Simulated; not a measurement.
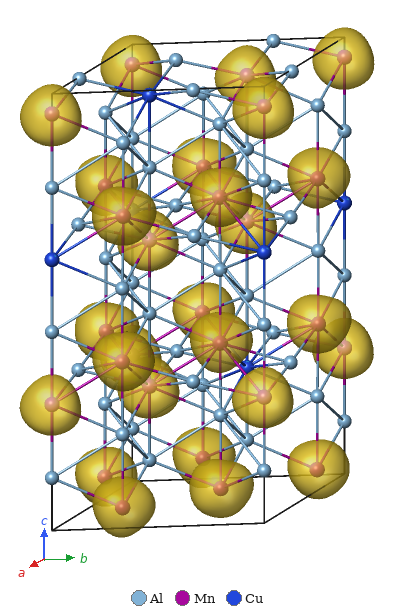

Figure 1: Mn5Al9Cu. Isosurfaces of the magnetisation density (up minus down) at +0.1 (yellow) and −0.1 e/Å³ (cyan), seen slightly off an axis. Sticks mark near contacts.

Space group R3; a cell that goes back to a database of computed crystals (as listed there, or changed since), not necessarily the ambient phase; spin-polarised.

These are results of DFT r2SCAN, scalar-relativistic, plane waves, PAW, not measurements.

```xyz
45
Lattice="6.2959 3.6350 0.0000 0.0000 -7.2699 0.0000 0.0000 0.0000 -15.2946" Properties=species:S:1:pos:R:3 pbc="T T T"
Al    4.1725   -4.8374   -5.0471
Al    2.0739   -1.2024  -10.1452
Al    6.2712   -1.2024  -15.2435
Al    2.1030   -1.2377   -5.0471
Al    0.0044   -4.8727  -10.1452
Al    4.2017    2.3973  -15.2435
Al    0.0204   -4.8298   -5.0471
Al    4.2177   -4.8297  -10.1452
Al    2.1190   -1.1948  -15.2435
Al    0.0178   -2.4192   -3.2890
Al    4.2151   -2.4192   -8.3871
Al    2.1164    1.2157  -13.4853
Al    4.1920   -2.4408   -3.2890
Al    2.0933    1.1942   -8.3871
Al    6.2906    1.1942  -13.4853
Al    2.0862   -6.0449   -3.2890
Al    6.2835    1.2251   -8.3871
Al    4.1848   -2.4099  -13.4853
Al    2.0986   -3.6350   -1.8578
Al    0.0000    0.0000   -6.9560
Al    4.1973    0.0000  -12.0543
Al    0.0000    0.0000   -1.8425
Al    4.1973    0.0000   -6.9407
Al    2.0986   -3.6350  -12.0388
Al    4.1973    0.0000   -1.8077
Al    2.0986   -3.6350   -6.9058
Al    0.0000    0.0000  -12.0041
Mn    0.0234   -2.4178   -0.7225
Mn    4.2207   -2.4178   -5.8207
Mn    2.1221    1.2171  -10.9190
Mn    4.1903   -2.4463   -0.7225
Mn    2.0917    1.1886   -5.8207
Mn    6.2889    1.1886  -10.9190
Mn    2.0822   -6.0407   -0.7225
Mn    6.2794    1.2292   -5.8207
Mn    4.1808   -2.4057  -10.9190
Cu    2.0986   -3.6350   -4.3889
Cu    0.0000    0.0000   -9.4872
Cu    4.1973    0.0000  -14.5854
Mn    0.0000    0.0000   -4.4159
Mn    4.1973    0.0000   -9.5142
Mn    2.0986   -3.6350  -14.6123
Mn    4.1973    0.0000   -4.3955
Mn    2.0986   -3.6350   -9.4937
Mn    0.0000    0.0000  -14.5918
```

Q: Which atoms carry the moments, and with what signs?

A: The largest spin moments sit on Mn: +3.1 μB (×15) in one cell of 45 atoms, with smaller moments on other sites: Al (up to −0.09 μB): parallel main moments (a ferromagnetic arrangement) in this solution. The cell of the calculation (15 atoms) carries 14.8 μB of net spin moment.

Run time: the r2SCAN cell relaxation behind this (15 atoms in its input) took 17 min (wall time) on 2 threads of virtual AMD Turin (Zen 5), with a peak memory of 2.1 GiB. Launch command: `dft run input.yaml --threads 2 --pin off --max-ram 5120MiB --backend cpu --events-out ev --progress --plain --runs-dir out`. The host was shared with other jobs. The program was a development build.
